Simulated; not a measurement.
## ZnSe: single-point calculation

System: ZnSe (slab, 8 atoms in the cell).
Method: DFT r2SCAN, scalar-relativistic, plane waves, PAW, no spin polarisation.

The structure derives from an entry of the Crystallography Open Database. It belongs to a series of runs on one base structure; here: (1 0 0) slab cut from the bulk. Figures and captions count atoms from 1; the log counts them from 0 in places.

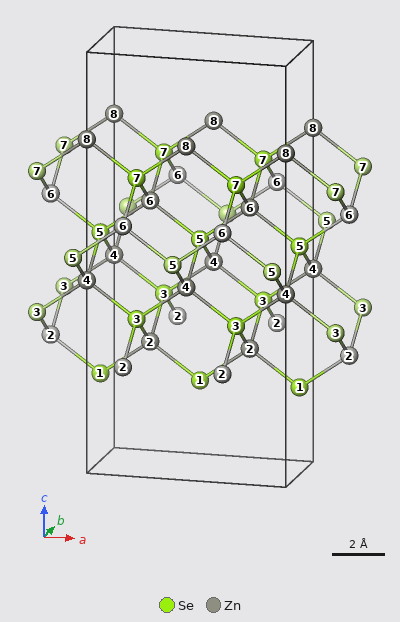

Figure 1. The input geometry (ball-and-stick view of the 2 × 1 repeat of the cell, with the vacuum cut short, seen slightly off an axis; neighbours outside the cell are drawn fainter; atoms are numbered from 1 in the order of the input). An atom can appear more than once, as a periodic image. Near neighbours in the periodic cell (some may lie outside the picture): Se has 2 Zn at 2.45 Å; Zn has 4 Se at 2.45 Å; Se has 4 Zn at 2.45 Å; Zn has 2 Se at 2.45 Å.

## Input file
```yaml
crystal:
  lattice:
    - [4.0063895686, 0.0, 0.0]
    - [0.0, 4.0063895686, 0.0]
    - [0.0, 0.0, 24.9153083121]
  atoms:
    - { symbol: Se, position: [0.0, 0.5, 0.3010197548] }
    - { symbol: Zn, position: [0.5, 0.5, 0.3578712535] }
    - { symbol: Se, position: [0.5, 0.0, 0.4147227521] }
    - { symbol: Zn, position: [0.0, 0.0, 0.4715742507] }
    - { symbol: Se, position: [0.0, 0.5, 0.5284257493] }
    - { symbol: Zn, position: [0.5, 0.5, 0.5852772479] }
    - { symbol: Se, position: [0.5, 0.0, 0.6421287465] }
    - { symbol: Zn, position: [0.0, 0.0, 0.6989802452] }
basis:
  ecutwfc: 500
kpoints:
  mp_grid: { grid: [7, 7, 1] }
hamiltonian:
  xc: r2scan
scf:
  occupations: { method: gaussian, width: 0.05 }
output:
  forces: true
  stress: true
  eigenvalues: true
  write_density: true
  write_potential: true
  elf: true
  volumetric_format: npy
efield:
  axis: 3
  dipole_correction: true
  ramp_width: 0.04
```

Machine: 2 threads of Arm Neoverse V1, 24 GiB of memory available, shared host.

Launch command:
```bash
dft run input.yaml --threads 2 --pin off --max-ram 5120MiB --backend cpu --events-out ev --progress --plain --runs-dir out
```

## Log
```
Engine: dft, aarch64-unknown-linux-gnu
Pseudopotentials: kind: paw
Pseudopotential: Se, paw, valence charge 16, recommended cutoff 500 eV (meta_gga), Se.paw
Pseudopotential: Zn, paw, valence charge 12, recommended cutoff 500 eV (meta_gga), Zn.paw
Functional definition: r2SCAN
  parameter k0 = 0.174
  parameter k1 = 0.065
  parameter a1 = 4.9479
  exchange = r2scan_x(k0 = k0, k1 = k1, a1 = a1)
  correlation = r2scan_c
Crystal: 8 atoms, lattice volume = 399.920 Å³
Basis set: ecut = 500 eV, 10187 PW (Γ), exchange–correlation on 120×120×768 points (64 copies of the dense FFT grid, shifted against one another)
Bands: 68, of which v1, the nominal top of the filled ones, is band 56 counted from 1 (55 counted from 0)
Symmetry: 4 space group operations
Space group: Pmm2 (ITA 25), of the structure as read, at distance tolerance 7.4e-5 Å
k-points: 16 of 49
Non-local potential: Se, projectors of the file, l = 0: 2, l = 1: 2, l = 2: 3, l = 3: 1
Non-local potential: Zn, projectors of the file, l = 0: 2, l = 1: 2, l = 2: 3, l = 3: 1
PAW form: soft (Blöchl's): semilocal exchange-correlation on the pseudo side does not see the compensation charge
PAW frozen core: Se, regenerated for the run's functional (the file was generated under x = pbe(κ = 0.804, μ = 0.2195149727645171), c = pbe(β = 0.06672455060314922))
PAW frozen core: Zn, regenerated for the run's functional (the file was generated under x = pbe(κ = 0.804, μ = 0.2195149727645171), c = pbe(β = 0.06672455060314922))
PAW one-centre angular grid: Se, 590 points (default); XC on 160 Gauss nodes
PAW one-centre angular grid: Zn, 590 points (default); XC on 261 of its mesh's 2673 points in the sphere
Initial density: superposition of atomic densities (neutral atoms: chi_scale 0, normalization atom), corrected by the library's trained network
Initial wavefunctions: pseudopotential atomic-orbital guess
Functional: x = r2scan, c = r2scan; τ floored in thin density (d = 2e-4 eV/Å³)
SCF iter   1: F=—  HF=-35218.209542 eV  |F-HF|=—  |Δ(HF+E_count)|=         —  Δρ=1.02e-2  dr2=8.49e-1  dr2_τ=1.85e-2  ethr=1.77e-3  p=0.216 e·Å  D=9.79e-2 V/Å  ΔV_dip=-2.44 eV  dr2_dipole=5.01e-1  V_vac-E_F(+/−)=4.29/6.73 eV  ⟨swp⟩=8.8  Hψ=4910  notcnv=0  defer=57
efield: sawtooth ramp at fractional position 0.9800 (placed from the atoms, in the widest stretch of the axis that holds none; the zero of the levels goes with the place), width 0.0400; the density the first Hamiltonian is built on has a dipole p = 0.216 e·Å; the dipole correction subtracts the counter field D = 9.79e-2 V/Å, which shifts the + side's vacuum level by -2.44 eV against the − side's; the planar-averaged density in the ramp window peaks in size at 2.2e-5 e/Å³
preconditioner: auto → LDOS  [insulator: Δε(μ)=0.062 eV  Ē_g=11.091 eV  σ=0.050 eV  W_gap=0.61  n_scr=68 (ndim 8)  ℏωp=15.8 eV  f_vac=0.505  D(μ)=4.27/eV (n_scr^D=10)  ε∞_Penn≈3.0  β→1.0]
SCF iter   2: F=—  HF=-35218.358579 eV  |F-HF|=—  |Δ(HF+E_count)|=   1.49e-1  Δρ=1.12e-2  dr2=3.15e-1  dr2_τ=3.22e-3  ethr=7.58e-4  p=0.239 e·Å  D=1.08e-1 V/Å  ΔV_dip=-2.70 eV  dr2_dipole=1.29e-2  V_vac-E_F(+/−)=4.19/6.89 eV  ⟨swp⟩=2.6  Hψ=1895  notcnv=0  defer=92
SCF iter   3: F=—  HF=-35218.176116 eV  |F-HF|=—  |Δ(HF+E_count)|=   1.82e-1  Δρ=1.12e-3  dr2=1.05e-2  dr2_τ=2.65e-4  ethr=2.81e-4  p=0.235 e·Å  D=1.06e-1 V/Å  ΔV_dip=-2.64 eV  dr2_dipole=1.75e-4  V_vac-E_F(+/−)=4.27/6.91 eV  ⟨swp⟩=2.0  Hψ=1876  notcnv=0  defer=92
SCF iter   4: F=—  HF=-35218.173295 eV  |F-HF|=—  |Δ(HF+E_count)|=   2.82e-3  Δρ=4.89e-4  dr2=3.31e-3  dr2_τ=3.47e-5  ethr=9.42e-6  p=0.230 e·Å  D=1.04e-1 V/Å  ΔV_dip=-2.60 eV  dr2_dipole=1.67e-3  V_vac-E_F(+/−)=4.31/6.90 eV  ⟨swp⟩=2.0  Hψ=1903  notcnv=0  defer=92
SCF iter   5: F=—  HF=-35218.173363 eV  |F-HF|=—  |Δ(HF+E_count)|=   6.73e-5  Δρ=2.65e-4  dr2=3.63e-4  dr2_τ=2.67e-6  ethr=2.96e-6  p=0.230 e·Å  D=1.04e-1 V/Å  ΔV_dip=-2.59 eV  dr2_dipole=6.43e-5  V_vac-E_F(+/−)=4.32/6.92 eV  ⟨swp⟩=2.0  Hψ=1510  notcnv=0  defer=92
SCF iter   6: F=—  HF=-35218.173410 eV  |F-HF|=—  |Δ(HF+E_count)|=   4.74e-5  Δρ=1.44e-4  dr2=1.34e-4  dr2_τ=8.21e-7  ethr=3.24e-7  p=0.230 e·Å  D=1.04e-1 V/Å  ΔV_dip=-2.59 eV  dr2_dipole=6.73e-6  V_vac-E_F(+/−)=4.33/6.92 eV  ⟨swp⟩=2.0  Hψ=1546  notcnv=0  defer=92
SCF iter   7: F=—  HF=-35218.173438 eV  |F-HF|=—  |Δ(HF+E_count)|=   2.78e-5  Δρ=5.47e-5  dr2=3.11e-5  dr2_τ=1.39e-7  ethr=1.20e-7  p=0.229 e·Å  D=1.03e-1 V/Å  ΔV_dip=-2.58 eV  dr2_dipole=2.12e-5  V_vac-E_F(+/−)=4.35/6.92 eV  ⟨swp⟩=2.0  Hψ=1567  notcnv=0  defer=92
SCF iter   8: F=—  HF=-35218.173470 eV  |F-HF|=—  |Δ(HF+E_count)|=   3.18e-5  Δρ=2.73e-5  dr2=4.78e-6  dr2_τ=4.03e-8  ethr=2.78e-8  p=0.228 e·Å  D=1.03e-1 V/Å  ΔV_dip=-2.57 eV  dr2_dipole=1.77e-6  V_vac-E_F(+/−)=4.35/6.92 eV  ⟨swp⟩=2.0  Hψ=1468  notcnv=0  defer=92
SCF iter   9: F=—  HF=-35218.173472 eV  |F-HF|=—  |Δ(HF+E_count)|=   2.51e-6  Δρ=1.68e-5  dr2=1.43e-6  dr2_τ=1.16e-8  ethr=4.27e-9  p=0.228 e·Å  D=1.03e-1 V/Å  ΔV_dip=-2.57 eV  dr2_dipole=7.81e-8  V_vac-E_F(+/−)=4.36/6.92 eV  ⟨swp⟩=2.0  Hψ=1548  notcnv=0  defer=92
SCF iter  10: F=—  HF=-35218.173473 eV  |F-HF|=—  |Δ(HF+E_count)|=   3.92e-7  Δρ=6.10e-6  dr2=3.91e-7  dr2_τ=3.11e-9  ethr=1.28e-9  p=0.228 e·Å  D=1.03e-1 V/Å  ΔV_dip=-2.57 eV  dr2_dipole=1.44e-8  V_vac-E_F(+/−)=4.36/6.92 eV  ⟨swp⟩=2.0  Hψ=1517  notcnv=0  defer=92
SCF iter  11: F=-35218.173473 eV  HF=-35218.173473 eV  |F-HF|=5.99e-8  |Δ(HF+E_count)|=   1.52e-7  Δρ=3.71e-6  dr2=7.77e-8  dr2_τ=7.23e-10  ethr=8.93e-11  p=0.227 e·Å  D=1.03e-1 V/Å  ΔV_dip=-2.56 eV  dr2_dipole=1.81e-8  V_vac-E_F(+/−)=4.36/6.92 eV  ⟨swp⟩=18.5  Hψ=9575  notcnv=0
SCF 1 converged in 11 iterations: F = -35218.173473 eV  dr2 = 7.77e-8
  greatest PAW one-centre occupation: 1.000 electrons in one spin orbital (limit 2), on the Se atom at site 0 (counted from 0), in its partial waves of l = 2
```

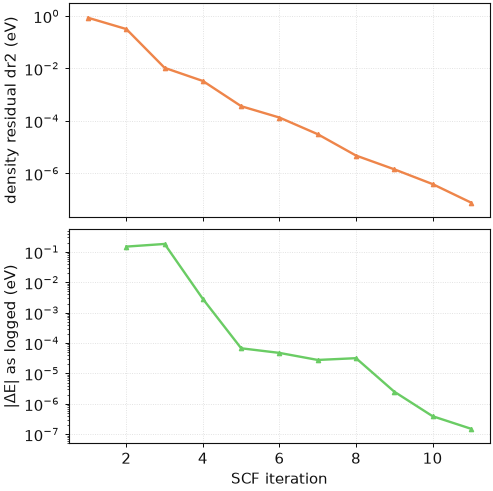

Figure 2. Convergence of the self-consistent field: density residual dr2 and size of the energy change against the SCF iteration. The residual falls at every step.

```
WARN: The output density's exchange-correlation potential varies sharply where the density is thin. Do not read a vacuum level from v_tot or v_xc, or from such a field of the output density. On a cell that repeats whose density bears no net charge and no dipole along the vacuum's axis use v_es (v_loc + v_h of the components); under efield.dipole_correction with no amplitude use v_es + v_field, which holds any external_charges[].barrier, or the levels of the report's work_function block, which leave it out; under a non-zero efield.amplitude the vacuum is tilted and has no level; on a cell that repeats and bears such a dipole with no correction it is tilted too, and efield.dipole_correction with no amplitude gives each side of its ramp a level where efield: is served; in a cell that repeats whose density bears a net charge (total_charge, or a fill off its count) it is curved and has none; of a slab under crystal.periodic whose density bears no net charge use v_es, which has a level on each side, short of where the two are joined; of another it falls or rises all the way out and has none; of a slab beside external_charges read slab_vacuum_level instead, which it has where they leave it neutral. The grid or the basis barely resolves most such structure, and the values can differ between equally converged runs; as a rule a tighter scf.convergence.dr2_threshold does not remove it. Where the density itself ripples (under the LDA too) a higher basis.ecutwfc lessens it. The files hold the spikes' plane waves up to the density's cutoff. Files: v_tot_of_output_density and the like, and their columns of v_z.tsv (output.write_potential); v_xc_of_output_density and the like, and their columns of v_comp_z.tsv (output.write_potential_components). Measured: with its Gaussian average of σ = 0.25 Å subtracted twice, the exchange-correlation potential is over 0.1 eV at 4612 of the grid points where the equally averaged density (valence and model cores) is under 1e-3 e/Å³, and 2.67 eV at the most among them, at an averaged density of 8.5e-4 e/Å³. The input density's (outcome.potential() and, of a run that writes arrays, v_tot and v_xc) is over 0.1 eV, so measured, at 4433 points of its own thin density, 2.68 eV at the most. See output.write_potential in the manual, Limitations
SCF converged after 11 iterations
Free energy (F): -35218.173473 eV
Harris-Foulkes:  -35218.173473 eV  (|F-HF|=5.99e-8)
Internal energy: -35218.171041 eV  (E = F + TS)
E sigma→0 (E₀):  -35218.172257 eV
Entropy (-TS):   -0.002431 eV (-0.304 meV/atom)
Fermi energy:    0.163767 eV
Dipole field:    D = 0.102785 V/Å  (p = 0.227165 e·Å, saw-weighted, corrected)
Work function:   Φ+ = 4.3613 eV   Φ− = 6.9222 eV
Levels:          The Fermi level and band energies are counted from a zero that moves with the ramp; work functions are not
--- Per-component energies (eV) ---
  E_band       = -2361.163073
  E_kinetic    = 992.909288
  E_local      = -105542.676361  (includes V_loc(G=0)·N_el)
  E_nonlocal   = 91.033863
  E_hartree    = 51755.074844
  E_xc         = -884.424419
  E_vxc        = -631.882722  (∫ρ·V_xc dr)
  E_paw        = -15100.778145  (= ΣΔE_a)
  E_vpaw       = -814.967855  (= ΣTr[D̂ρ^β])
  E_aug_tail   = -0.000975  (compensation charges beyond the density's cutoff)
  E_vtau       = 33.034693  (kinetic-family band-sum trace: ∫τ·v_τ [+ j·A + Jᵃ·Aᵃ] dr)
  E_efield     = 0.011675  (sawtooth field / dipole correction)
  E_vefield    = 1.188086  (∫n·V_field dr)
  E_ewald      = 33478.468744
  E_core_change = -7.789556  (= ΣΔE_core)
  E_smearing   = -0.002431  (= −TS)
  E_closure    = 0.000000  (closes the sum)
  Σ components = -35218.173473   (vs F -35218.173473, Δ=0.00e0)
--- Forces (eV/Å), atoms counted from 1 ---
  atom   1  Se     0.00000000     0.00000000     0.31555180
  atom   2  Zn     0.00000000     0.00000000    -0.62404617
  atom   3  Se     0.00000000     0.00000000     0.58548386
  atom   4  Zn     0.00000000     0.00000000    -0.52011519
  atom   5  Se     0.00000000     0.00000000     0.44588952
  atom   6  Zn     0.00000000     0.00000000    -0.56040396
  atom   7  Se     0.00000000     0.00000000     0.44567234
  atom   8  Zn     0.00000000     0.00000000    -0.08805664
  max |Σ_I F_I| component: 2.44e-5 eV/Å
--- Stress (GPa, compression-positive) ---
       -0.627249       0.000000       0.000000
        0.000000      -0.600521       0.000000
        0.000000       0.000000       0.014647
  P = ⅓ Tr σ = -0.4044 GPa (-4.044 kbar)
--- Band table (eV; the first three rows and the last of 16) ---
  k-point 0: bands = ["-48.9418", "-48.9388", "-48.9337", "-48.9217", "-48.9170", "-48.2185", "-48.2158", "-48.2061", "-48.2031", "-48.2012", "-47.5705", "-47.5697", "-47.5667", "-47.5626", "-47.5621", "-47.1957", "-47.1584", "-47.1189", "-46.9873", "-46.9798", "-14.6119", "-13.8252", "-13.0946", "-11.8338", "-7.7967", "-7.7502", "-7.6448", "-7.5139", "-7.4996", "-7.4644", "-7.4544", "-7.4420", "-7.3489", "-7.2502", "-6.8659", "-6.7970", "-6.7834", "-6.6894", "-6.5260", "-6.1262", "-6.0191", "-6.0128", "-5.8577", "-5.7627", "-5.1995", "-3.8598", "-2.8670", "-2.8164", "-2.4337", "-1.9219", "-1.8414", "-1.0539", "-0.9227", "-0.7243", "0.1249", "0.1353", "0.6241", "2.3355", "2.8645", "3.1437", "3.7160", "4.1122", "4.5719", "4.9241", "5.4500", "5.5000", "5.8177", "6.4470"]
  k-point 1: bands = ["-48.9418", "-48.9388", "-48.9337", "-48.9216", "-48.9170", "-48.2185", "-48.2158", "-48.2061", "-48.2031", "-48.2011", "-47.5705", "-47.5697", "-47.5667", "-47.5626", "-47.5621", "-47.1956", "-47.1584", "-47.1190", "-46.9873", "-46.9798", "-14.5456", "-13.7733", "-13.0520", "-11.8104", "-7.7722", "-7.7479", "-7.6423", "-7.5029", "-7.5024", "-7.4691", "-7.4565", "-7.4194", "-7.3329", "-7.2579", "-6.8601", "-6.7945", "-6.7502", "-6.6692", "-6.5366", "-6.1126", "-6.0165", "-5.9807", "-5.8532", "-5.7731", "-5.1659", "-4.1636", "-3.3110", "-2.7968", "-2.7606", "-2.0744", "-1.8520", "-1.5969", "-1.0229", "-0.1734", "-0.0691", "0.1086", "0.3069", "2.7531", "2.9174", "3.7625", "3.9702", "4.5427", "4.7226", "4.9529", "5.1271", "5.9502", "6.0993", "6.5256"]
  k-point 2: bands = ["-48.9418", "-48.9388", "-48.9337", "-48.9215", "-48.9171", "-48.2184", "-48.2158", "-48.2062", "-48.2031", "-48.2010", "-47.5705", "-47.5696", "-47.5668", "-47.5626", "-47.5620", "-47.1955", "-47.1584", "-47.1190", "-46.9873", "-46.9798", "-14.3852", "-13.6533", "-12.9537", "-11.7595", "-7.7430", "-7.7274", "-7.6218", "-7.5090", "-7.4831", "-7.4714", "-7.4607", "-7.3644", "-7.2868", "-7.2743", "-6.8249", "-6.7891", "-6.6833", "-6.6143", "-6.5595", "-6.0635", "-6.0108", "-5.9212", "-5.8472", "-5.7958", "-5.3139", "-4.7984", "-4.1015", "-3.4666", "-2.6318", "-2.4905", "-1.8192", "-1.6979", "-0.9566", "-0.4163", "-0.1754", "0.0547", "0.1846", "2.4086", "3.2620", "3.8199", "3.9391", "4.6177", "5.4713", "5.7687", "6.2420", "6.3020", "6.4654", "6.9274"]
  k-point 15: bands = ["-48.9419", "-48.9386", "-48.9337", "-48.9212", "-48.9171", "-48.2185", "-48.2155", "-48.2062", "-48.2032", "-48.2009", "-47.5706", "-47.5692", "-47.5668", "-47.5627", "-47.5619", "-47.1953", "-47.1585", "-47.1190", "-46.9874", "-46.9796", "-13.9668", "-13.2751", "-12.5965", "-11.4288", "-7.6794", "-7.6377", "-7.5494", "-7.5037", "-7.4396", "-7.4207", "-7.3988", "-7.3152", "-7.2516", "-7.1267", "-6.7542", "-6.7052", "-6.6291", "-6.5336", "-6.4969", "-5.9675", "-5.9445", "-5.8635", "-5.7537", "-5.6948", "-5.6524", "-5.1625", "-4.9617", "-4.2514", "-3.7581", "-3.4102", "-3.0377", "-2.7005", "-2.3250", "-1.8600", "-0.7655", "-0.6570", "0.6813", "1.5142", "3.4519", "3.7530", "4.3612", "4.4401", "5.4181", "5.6385", "5.9036", "6.3611", "7.0288", "7.3339"]
```

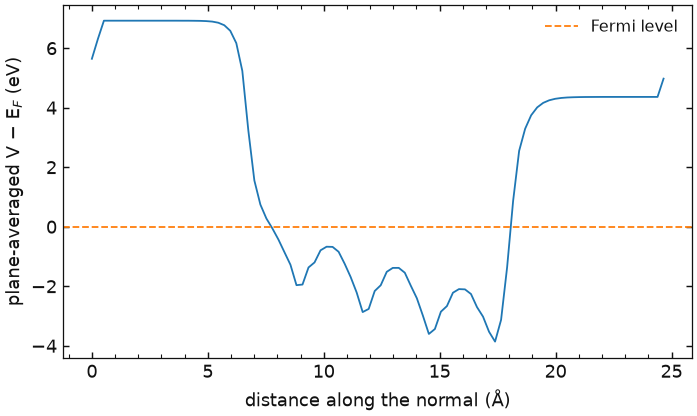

Figure 3. Plane average of the electrostatic potential energy of an electron across the cell, from the Fermi level. The vacuum level lies 4.36 eV above the Fermi level on the upper side and 6.92 eV on the lower.

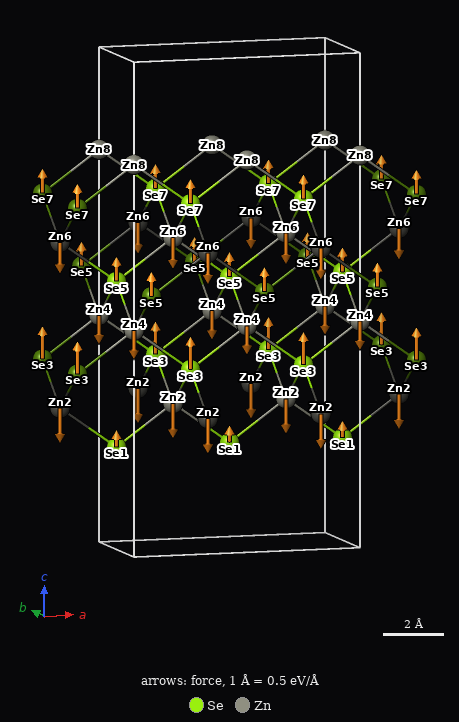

Figure 4. Forces on the atoms as orange arrows (ball-and-stick view of the 2 × 1 repeat of the cell, with the vacuum cut short, seen slightly off an axis; neighbours outside the cell are drawn fainter; atoms are numbered from 1 in the order of the input). The largest act on Zn2 (0.62 eV/Å); Se3 (0.59 eV/Å); Zn6 (0.56 eV/Å); Zn4 (0.52 eV/Å), among others. The geometry is not a stationary point of this energy.

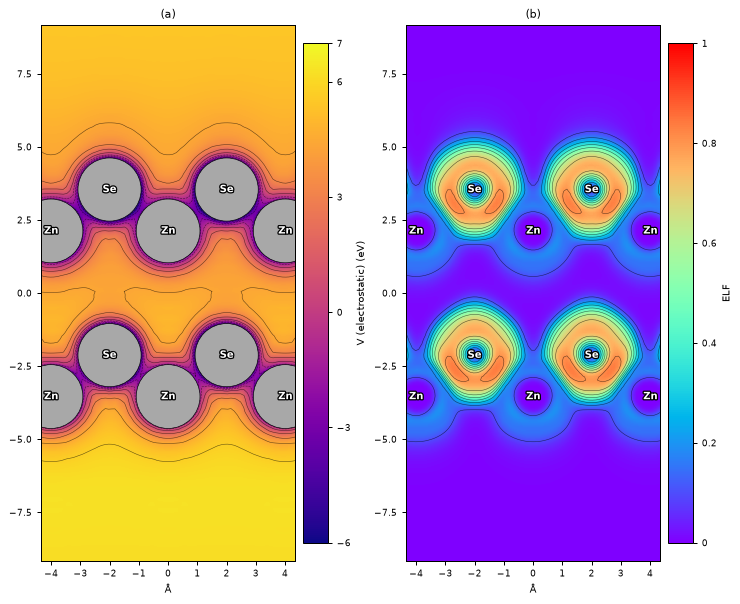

Figure 5. (a) electrostatic potential (local pseudopotential plus Hartree) felt by an electron; (b) ELF on the (100) plane of the calculation cell, a cut from vacuum to vacuum. Grey discs, where drawn, cover atomic cores. The section cuts through Zn and Se sites. Zn–Se (2.45 Å): the ELF is about 0.60 at the midpoint. The plotted fields are those of the smooth pseudo-waves, so they aren't physical inside the PAW spheres.

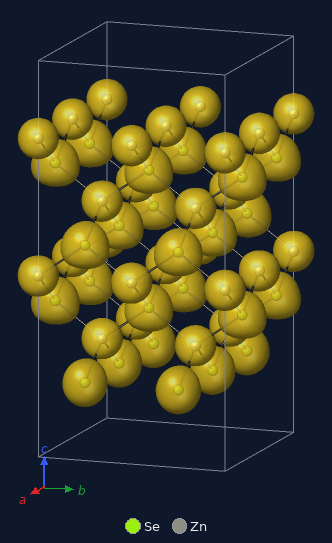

Figure 6. Isosurface of the valence pseudo-density at 0.6 e/Å³ (yellow), seen slightly off an axis. Sticks mark near contacts. At this value the density breaks into separate islands; it holds about 80 % of the electrons treated as valence. It is pinched off along the Zn–Se (2.45 Å) contacts. On the grid the lowest density along these lines, outside the cores, is 0.41 e/Å³ (Zn–Se, 2.45 Å).

## Results in brief

- outcome: converged
- electrons treated: 112
- free energy: −35218.1735 eV
- vacuum level above the Fermi level, top face: 4.36 eV
- vacuum level above the Fermi level, bottom face: 6.92 eV
- Fermi energy: 0.164 eV
- gap on the k-point mesh: 0.05 eV
- vacuum level above the Fermi level (upper face): 4.36 eV
- largest force (length of the vector): 0.624 eV/Å
- wall time: 82 s (CPU time 2.7 min)
- peak memory: 1.4 GiB

## Remarks

The program warns: the exchange-correlation potential is rough where the density is thin.
